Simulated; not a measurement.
Given this structure:

```
Cd F
1.0
     5.38800    0.00000    0.00000
     0.00000    5.38800    0.00000
     0.00000    0.00000    5.38800
Cd F
4 8
Direct
  0.00000 0.00000 0.00000
  0.00000 0.50000 0.50000
  0.50000 0.00000 0.50000
  0.50000 0.50000 0.00000
  0.25000 0.75000 0.75000
  0.25000 0.25000 0.75000
  0.25000 0.25000 0.25000
  0.25000 0.75000 0.25000
  0.75000 0.75000 0.25000
  0.75000 0.25000 0.25000
  0.75000 0.25000 0.75000
  0.75000 0.75000 0.75000
```

What would you see if this were drawn?

The stoichiometry is CdF₂. The structure has Fm-3m (No. 225) symmetry and a face-centred cubic lattice. This arrangement goes by the name fluorite (CaF₂ type). Cell content: 4 Cd, 8 F, that is 4 formula units. About every Cd there are eight F in a cubic arrangement at 2.33 Å. Around each F lie four Cd in a tetrahedral arrangement at 2.33 Å. The bonds build a three-dimensional framework.

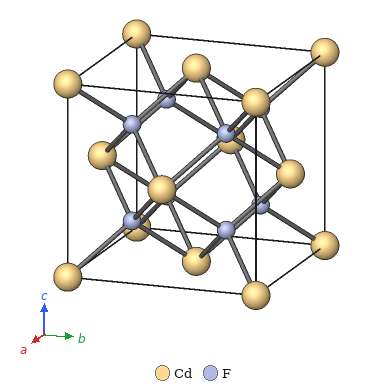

We look at a ball-and-stick model of the crystal slightly off an axis. The frame is the conventional unit cell; atoms at its boundary are shown with their periodic copies.

The cell started as a structure as deposited in the Crystallography Open Database. Earlier steps of the study may have refined or changed the cell and positions. It was the input of a calculation with the program.

At this level of theory the cell isn't at rest (compressed, at 5 GPa), so its distances can differ from those at equilibrium, the more so the softer the solid.

The run behind this (3 atoms in its input) took 18 s of wall time on one thread (processor not recorded). The program was a development build.
